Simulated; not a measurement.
Cr$_{2}$O$_{3}$

The calculation's input:

```
crystal:
  lattice:
    - [2.4862178984, 1.4354185729, 4.4723821158]
    - [-2.4862178984, 1.4354185729, 4.4723821158]
    - [0.0, -2.8708371458, 4.4723821158]
  atoms:
    - { symbol: Cr, position: [0.3503204332, 0.3503204332, 0.3503204332], spin: 2.64 }
    - { symbol: Cr, position: [0.1496795668, 0.1496795668, 0.1496795668], spin: 2.64 }
    - { symbol: Cr, position: [0.6496795668, 0.6496795668, 0.6496795668], spin: 2.64 }
    - { symbol: Cr, position: [0.8503204332, 0.8503204332, 0.8503204332], spin: 2.64 }
    - { symbol: O, position: [0.5512639374, 0.9487360626, 0.25] }
    - { symbol: O, position: [0.25, 0.5512639374, 0.9487360626] }
    - { symbol: O, position: [0.9487360626, 0.25, 0.5512639374] }
    - { symbol: O, position: [0.4487360626, 0.0512639374, 0.75] }
    - { symbol: O, position: [0.75, 0.4487360626, 0.0512639374] }
    - { symbol: O, position: [0.0512639374, 0.75, 0.4487360626] }
basis:
  ecutwfc: 420
kpoints:
  mp_grid: { grid: [12, 12, 12] }
  band_path:
    path:
      - [[0.0, 0.0, 0.0], [0.5, 0.5, 0.5], [0.76466001, 0.23533999, 0.5]]
      - [[0.5, -0.23533999, 0.23533999], [0.5, 0.0, 0.0], [0.0, 0.0, 0.0], [0.36766999, -0.36766999, 0.0]]
      - [[0.63233001, 0.0, 0.36766999], [0.5, 0.0, 0.5], [0.0, 0.0, 0.0]]
    npoints: 14
hamiltonian:
  xc: pbesol
scf:
  occupations: { method: gaussian, width: 0.02 }
  n_extra_bands: 25
output:
  forces: true
  stress: true
  eigenvalues: true
  populations: true
  dos: { projected: true, de: 0.02, nscf_kmesh: { grid: [18, 18, 18] } }
  bader: true
  write_density: true
  write_potential: true
  elf: true
  volumetric_format: npy
magnetization:
  spin_polarized: true
checkpoint:
  read: start.run
  write: ck
  compress: false
  write_wavefunctions: false
  write_every: 100000
```

Run with:

```sh
dft run input.yaml --threads 2 --pin off --max-ram 5120MiB --backend cpu --events-out ev --progress --plain --runs-dir out
```

Below, planes, directions and counts refer to the conventional cell (a = 4.97 Å, b = 4.97 Å, c = 13.42 Å, α = 90.00°, β = 90.00°, γ = 120.00°).

Space group R-3c; the program warned that this state isn't the lowest known; spin-polarised.

Theory: DFT PBEsol, scalar-relativistic, plane waves, PAW.

The density is the valence pseudo-density of a PAW calculation; it isn't the true density close to the nuclei.

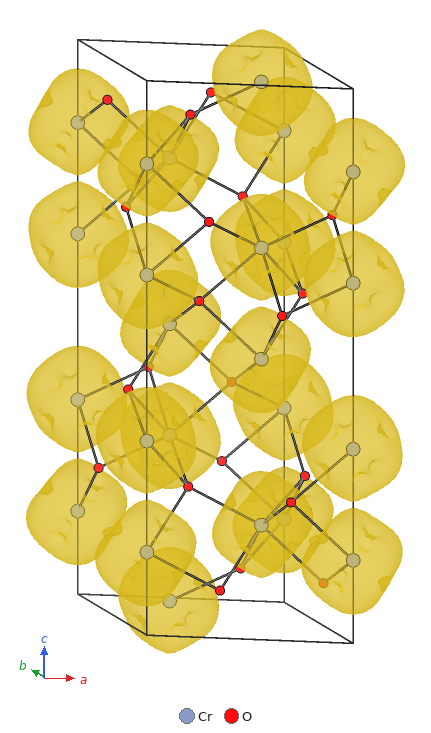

Figure 1. Isosurfaces of the spin density at +0.06 (yellow) and −0.06 e/Å³ (cyan), seen slightly off an axis. Sticks mark near contacts.

**Describe the spin distribution.**

The largest spin moments sit on Cr: +2.4 μB (×12) in one cell of 30 atoms: parallel moments (a ferromagnetic arrangement) in this solution. The cell of the calculation (10 atoms) carries 12.0 μB of net spin moment. Only one sign reaches the isovalue.

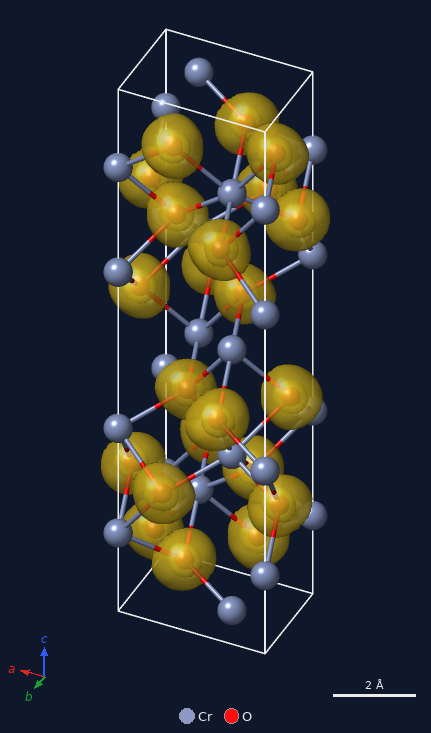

Figure 2. Isosurface of the electron localisation function at 0.75 (yellow), seen at an oblique angle. Core shells and regions of very low density are left out. Sticks mark near contacts.

**Identify the bonds, lone pairs and shells in this picture.**

At this value the surface marks out 18 regions wrapped around O (the valence shell of each), counted in one cell of 30 atoms. Any copies at cell faces, edges or corners count once.


Cr–O (1.96 Å): the ELF peaks at about 0.85 in the valence shell of O, 0.6 Å from its nucleus, and is about 0.20 at the midpoint: no shared electron pair shows on this line. Cr–O (2.01 Å): the ELF peaks at about 0.85 in the valence shell of O, 0.6 Å from its nucleus, and is about 0.20 at the midpoint (no shared electron pair shows on this line).

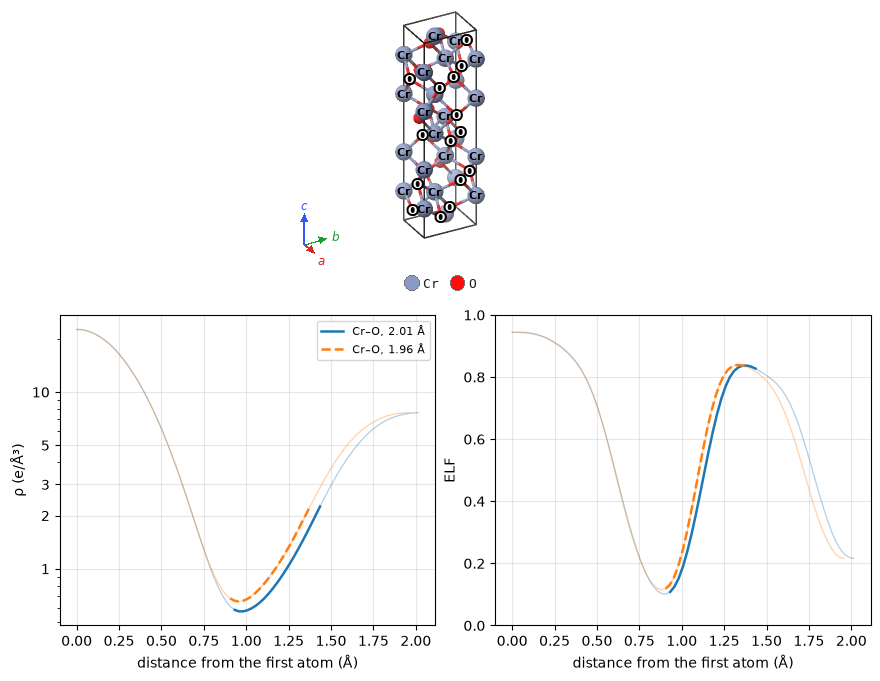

Figure 3. Valence pseudo-density and electron localisation function along straight lines between neighbouring atoms. Thin, pale parts lie inside the atomic spheres. The structure is drawn too.

**What can be read from the curves?**

Cr–O (2.01 Å): ρ at the midpoint is about 0.58 e/Å³; the ELF peaks at about 0.85 in the valence shell of O, 0.6 Å from its nucleus, and is about 0.20 at the midpoint (no localised pair shows between them).
Cr–O (1.96 Å): the density is about 0.66 e/Å³ at the midpoint; the ELF peaks at about 0.85 in the valence shell of O, 0.6 Å from its nucleus, and is about 0.20 at the midpoint; no localised pair shows between them.

**Which way does charge flow, and how much by Bader's partition?**

Electrons move from Cr towards O. Bader charges: Cr +1.73 and O −1.15 e.

**Does the calculation make it a metal, or give it a gap?**

It is gapped, with a Kohn–Sham gap of 0.58 eV on the k-point mesh (the band edges may lie off the mesh, which would make the gap smaller).

Run time: a run of the calculation behind this (10 atoms in its input, 2 SCF iterations) took 6.2 min (wall time) on 2 threads of AMD EPYC 7R43 (Zen 3), with a peak memory of 3.1 GiB. The host was shared, and the program was a development build.
